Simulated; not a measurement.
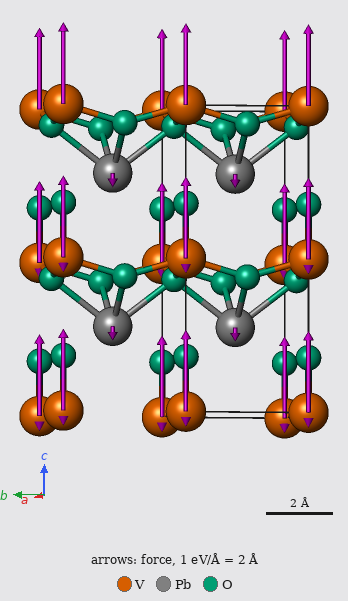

Starting geometry of a crystal of VPbO3 (set up in P4mm) with the computed forces as purple arrows. The picture is a ball-and-stick view of the cell of the calculation, repeated 1 × 2 × 1 with one cell outlined, seen from a free direction.

The start goes back to a measured structure.

Method: DFT, PAW plane waves, r2SCAN. (plane-wave cutoff 500 eV; k-point mesh 6 × 6 × 3; occupations fermi dirac; smearing width 0.1 eV; collinear spin; cell and atoms relaxed; at most 60 steps)

**Is this structure relaxed? If not, where do the atoms go?**

It isn't relaxed: the largest force vector, on V atoms, is 1.25 eV/Å. The atoms end up moving mostly along the starting forces (cosine between the two patterns 0.86). The largest moves relative to the cell, 0.045 Å, are those of O atoms. Largest moves by element: O 0.045 Å, V 0.029 Å, Pb 0.018 Å. The volume changes by +0.8 %, with a = b 3.812 → 3.782 Å (−0.8 %), c 9.369 → 9.596 Å (+2.4 %). Among the contacts that change: O–V 1.677 → 1.644 Å. Bond angles that change, for instance: O–V–O 147.3° → 144.6°, V–O–V 147.3° → 144.6°. The space group stays P4mm (No. 99). After 6 accepted moves (7 points after the start) the energy has fallen by 5.4 meV per atom. The largest force component goes from 1.3 to 0.0011 eV/Å. The pressure goes from −1.76 to −0.01 GPa. At 1 point the geometry stayed and the basis and grid were re-selected for the new cell (energy shift of 0.1 meV per atom at most each time). The run took 2.4 min on 2 threads of AMD EPYC 9R45 96-Core Processor (Zen 5), on a shared host, peak memory 0.88 GiB.
